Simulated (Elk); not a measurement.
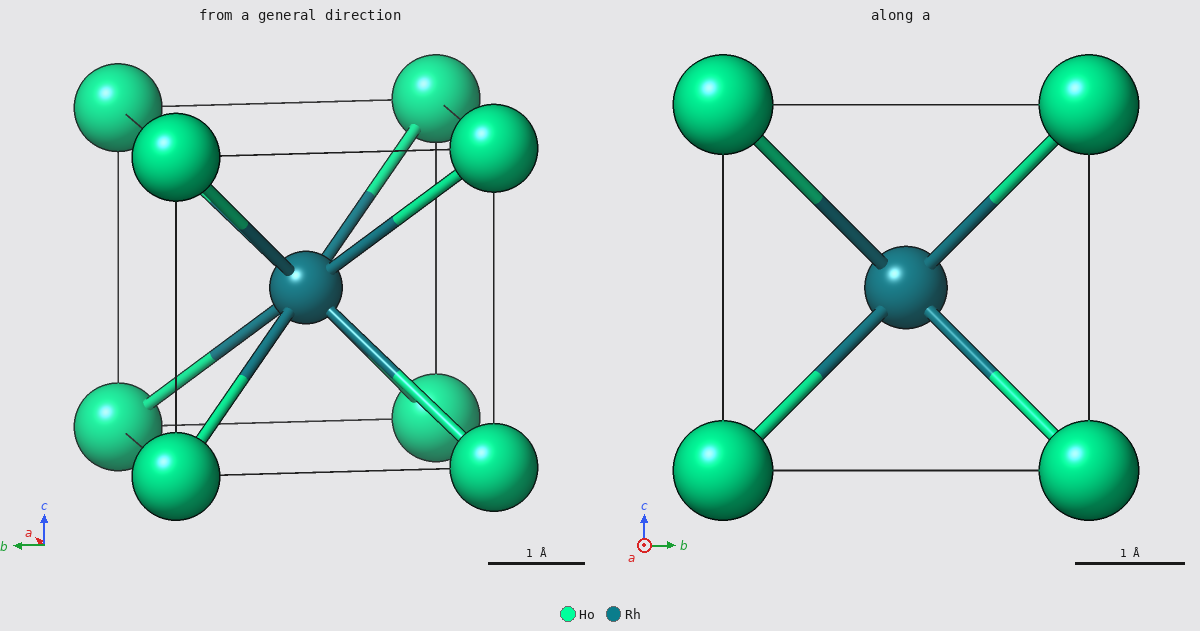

An orthographic ball-and-stick view of the structure, from a general direction and along the a axis. The frame is the conventional unit cell; atoms at its boundary are shown with their periodic copies.

Bonds are drawn for Ho–Rh up to 3.28 Å (cut-off distances).

Q: Read off the composition.

A: HoRh. The cell holds 1 Ho, 1 Rh, counting shared atoms by their share.

Q: What kind of lattice is this?

A: Primitive cubic.

Q: Determine the space group.

A: Pm-3m (No. 221), with Ho on 1a and Rh on 1b.

Q: Give the prototype.

A: Caesium chloride (CsCl, B2) type.

Q: Which atoms are bonded to Rh?

A: Each Rh has eight Ho in a cubic arrangement at about 2.9 Å.

Its origin is a structure listed in the Materials Project. Earlier steps of the study may have refined or changed the cell and positions. Elk was used for an electronic-structure calculation on it.

The Elk run behind this (2 atoms in its input) took 4.9 min on one thread of Arm Neoverse N1. The command was `OMP_NUM_THREADS=1 elk`. The host was shared with other jobs, which can slow a run.
